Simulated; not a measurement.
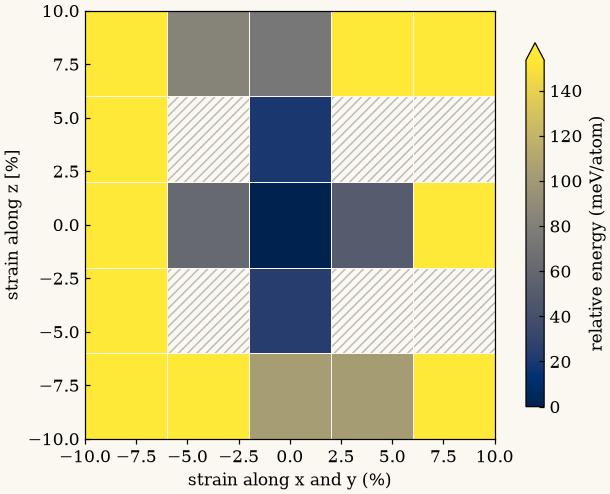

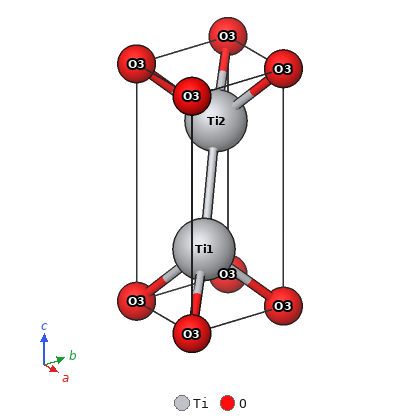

Energy landscape of Ti2O (P-3m1, No. 164; 3 atoms in the cell). 
- The cell is strained homogeneously, by one strain along x and y and another along z, with fractional coordinates fixed (x along [1 0 0], z along [0 0 1] of the conventional cell).
- First axis: strain along x and y. Second axis: strain along z.
- Grid: 5 × 5 points. At 6 points there is no value.
- Energies: meV/atom, counted from the lowest grid point.
- Computed with DFT r2SCAN+U, scalar-relativistic, plane waves, PAW. Settings: cutoff 500 eV, k-mesh 18×18×10 in the order of the run's cell vectors, gaussian smearing 0.15 eV, U_eff Ti 4 eV, no spin polarisation.

Drawn: one coloured cell a grid point, one colour for all values above the top of the scale, hatched blanks where no value was computed. The second picture is the structure at the lowest point

Where are the lowest and the highest points?

Answer. The lowest grid point is at strain along x and y = 0 %, strain along z = 0 %. The highest grid point, strain along x and y = −8 %, strain along z = −8 %, lies 538 meV/atom above the lowest.

The values on the grid:

```
strain along z ↓, strain along x and y →   −8   −4    0    4    8
                                       8  218   83   73  158  299
                                       4  224    –   20    –    –
                                       0  272   62    0   50  182
                                      −4  372    –   24    –    –
                                      −8  538  234  103  102  196
```
